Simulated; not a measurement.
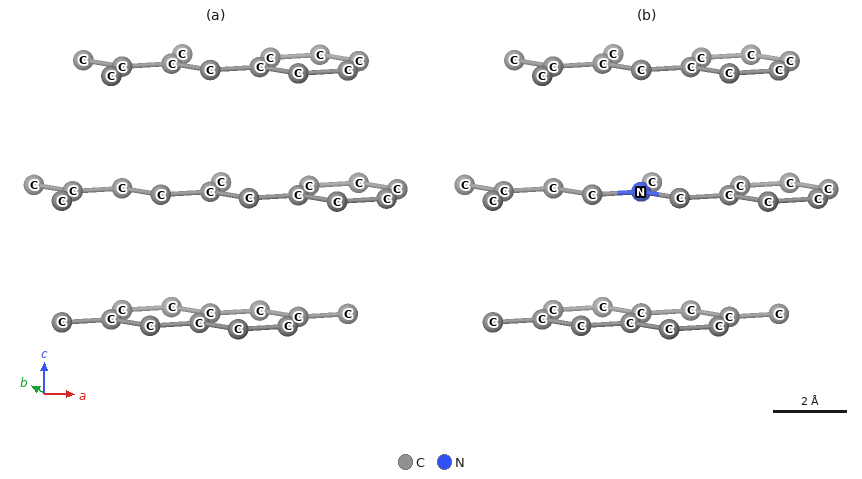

Left: perfect C. Right: the same region with one point defect, after relaxing the atoms in a supercell of 36 sites. The picture is a ball-and-stick view of the atoms within 5.6 Å of one point, in a slice 3.4 Å thick across the line of sight, seen slightly off an axis.

Method: DFT, PBE, plane-wave PAW, default files, scalar-relativistic. (plane-wave cutoff 420 eV; k-point mesh 3 × 3 × 3; occupations fermi dirac; smearing width 0.01 eV; no spin polarisation) A uniform background neutralises the charged cell. The axes drawn are those of the host's conventional cell.

Question: What kind of defect was made?

Answer: A carbon atom is replaced by nitrogen.

The charge state of the cell is +1.

Question: What does the relaxation do around it?

Answer: In the host the C atom has 3 C at 1.43 Å; the N atom ends with 3 C at 1.41 Å.

Limits of the set-up: the periodic images lie only 6.8 Å apart, so the values are limited by the cell's size; the cell is charged, on a uniform background, and energies carry no finite-size correction.

Timing: the run behind this (36 atoms in its input) needed 47 s of wall time on one thread of Intel Xeon 6975P-C (Granite Rapids). Command: `dft run input.yaml --threads 1 --pin off --max-ram 2560MiB --backend cpu --events-out ev --progress --plain --runs-dir out`. The machine was shared, so the time is rough. The program was a development build.
